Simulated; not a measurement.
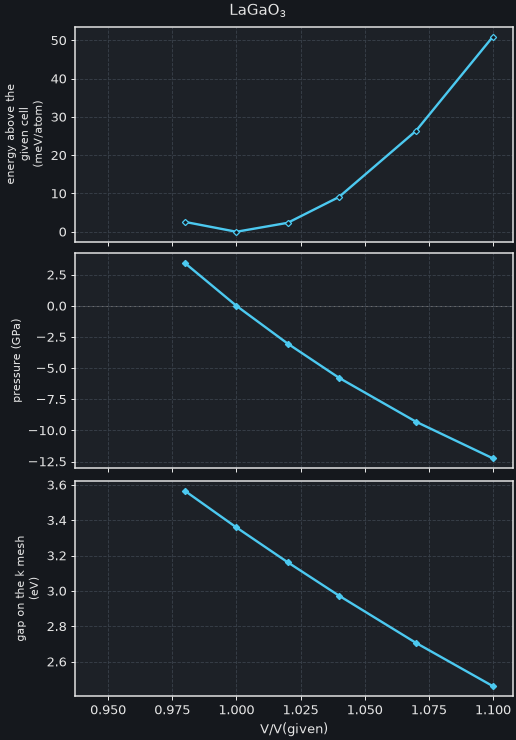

Plotted: energy above the given cell, pressure and gap on the k mesh against V/V(given) for LaGaO₃, space group R-3c (No. 167).

The given structure:
```
CELL_PARAMETERS angstrom
2.79746 1.61511 4.48702
-2.79746 1.61511 4.48702
0.00000 -3.23023 4.48702
ATOMIC_POSITIONS crystal
La 0.25000 0.25000 0.25000
La 0.75000 0.75000 0.75000
Ga 0.00000 0.00000 0.00000
Ga 0.50000 0.50000 0.50000
O 0.81884 0.68116 0.25000
O 0.25000 0.81884 0.68116
O 0.68116 0.25000 0.81884
O 0.18116 0.31884 0.75000
O 0.75000 0.18116 0.31884
O 0.31884 0.75000 0.18116
```

Method: plane-wave density functional theory, PAW datasets, Gaussian smearing 0.05 eV: equation of state, the given cell scaled in volume with shape and atoms relaxed at each volume (as far as symmetry leaves them free); third-order Birch-Murnaghan fit. Level: PBE, no spin polarisation.

- PAW set: soft_2
- wave cutoff: 420 eV
- k mesh: 6×6×6

V(given) is 12.16 Å³/atom.

The points at V/V(given) 0.945 and 0.960 are left out of the plot. What values does the calculation give there?

```
V/V(given)  energy above the given cell (meV/atom)  pressure (GPa)  gap on the k mesh (eV)
     0.945                                   20.68            10.4                   3.953
     0.960                                   10.61             7.3                   3.781
```

Wall time of the runs with 10 atoms in the input, where recorded: PBE fixed-volume relaxation (7 runs), 15 to 23 s each; PBE single point, 23 s. They ran on 4 threads of Arm Neoverse V1. Launch command: `dft run input.yaml --threads 4 --pin off --max-ram 8192MiB --backend cpu --events-out ev --progress --plain --runs-dir out`. This isn't a like-for-like benchmark. The hosts were shared, so the times are rough. The program was a development build.
